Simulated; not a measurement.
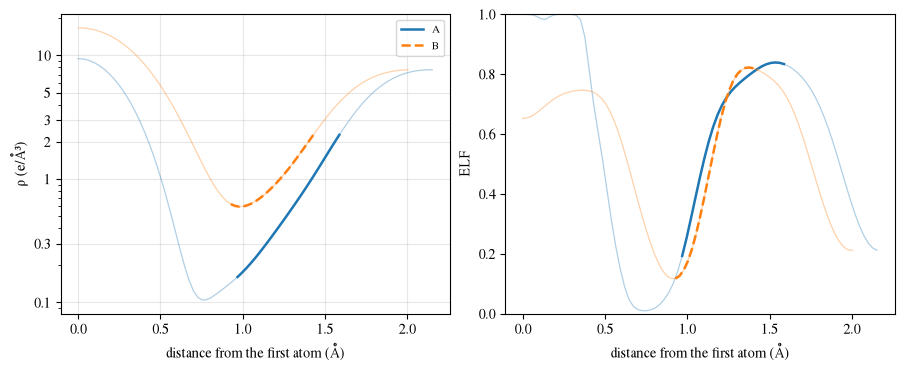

*LiVO₂. Valence charge density (pseudo) and electron localisation function along straight lines between neighbouring atoms. Thin, pale parts lie inside the atomic spheres.*

Space group R-3m; not relaxed (largest force 0.6 eV/Å); computed pressure about −5 GPa in this cell; spin-polarised.

Method: Kohn-Sham DFT of a periodic cell, PBEsol, built-in PAW.

In a PAW calculation such maps are meaningful between the atoms, not at the nuclei.

Which curve belongs to which contact (Li–O and V–O)? The first atom named is at distance zero.

Answer. Curve A: Li–O (2.15 Å): ρ is about 0.23 e/Å³ halfway; the ELF peaks at about 0.85 in the valence shell of O, 0.6 Å from its nucleus, and is about 0.45 at the midpoint. Curve B: V–O (2.00 Å): ρ at the midpoint is about 0.6 e/Å³; the ELF peaks at about 0.80 in the valence shell of O, 0.6 Å from its nucleus, and is about 0.15 at the midpoint: no shared electron pair shows on this line.

Run time: the PBEsol single point behind this (4 atoms in its input) took 11 s of wall time on 2 threads of Arm Neoverse V2, with a peak memory of 0.44 GiB. The host was shared, so the time is rough. The program was a development build.
